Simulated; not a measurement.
The structure in question:

```yaml
crystal:
  lattice:
    - [3.66851, 0.00000, 0.00000]
    - [-1.83425, 3.17702, 0.00000]
    - [0.00000, 0.00000, 11.65268]
  atoms:
    - { symbol: Sn, position: [0.33333, 0.66667, 0.62508] }
    - { symbol: Sn, position: [0.66667, 0.33333, 0.12508] }
    - { symbol: S, position: [0.66667, 0.33333, 0.75188] }
    - { symbol: S, position: [0.33333, 0.66667, 0.25188] }
    - { symbol: S, position: [0.00000, 0.00000, 0.99804] }
    - { symbol: S, position: [0.00000, 0.00000, 0.49804] }
```

### What crystal do these data define?

The structure is one of SnS₂. The space group is P6_3mc (No. 186); the lattice is primitive hexagonal. Content of the cell: 2 Sn, 4 S (Z = 2). The coordination shell of Sn holds six S in an octahedral arrangement at 2.58 Å. The S atoms are each bonded to three Sn in a trigonal pyramidal arrangement at 2.58 Å. The bonds build SnS2 layers parallel to (001).

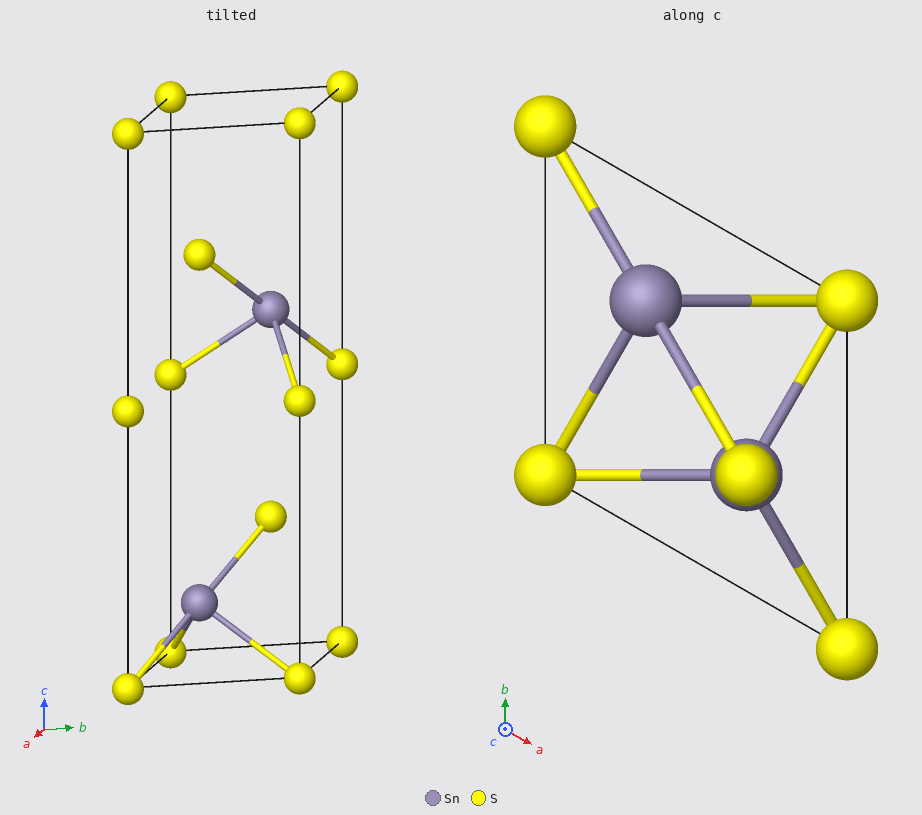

This ball-and-stick model is shown slightly off an axis and along the c axis. The conventional unit cell is outlined; an atom on or near a face, edge or corner is repeated at each equivalent position.

The structure comes from a structure listed in the Materials Project. Earlier steps of the study may have refined or changed the cell and positions. It was the input of a calculation with the program.

The run behind this (6 atoms in its input, 3 SCF iterations) took 30 s of wall time on one thread of Intel Xeon at 2.7 GHz, with a peak memory of 0.46 GiB. Command: `dft run input.yaml --threads 1 --pin off --max-ram 2560MiB --backend cpu --events-out ev --progress --plain --runs-dir out`. The host was shared, and the program was a development build.
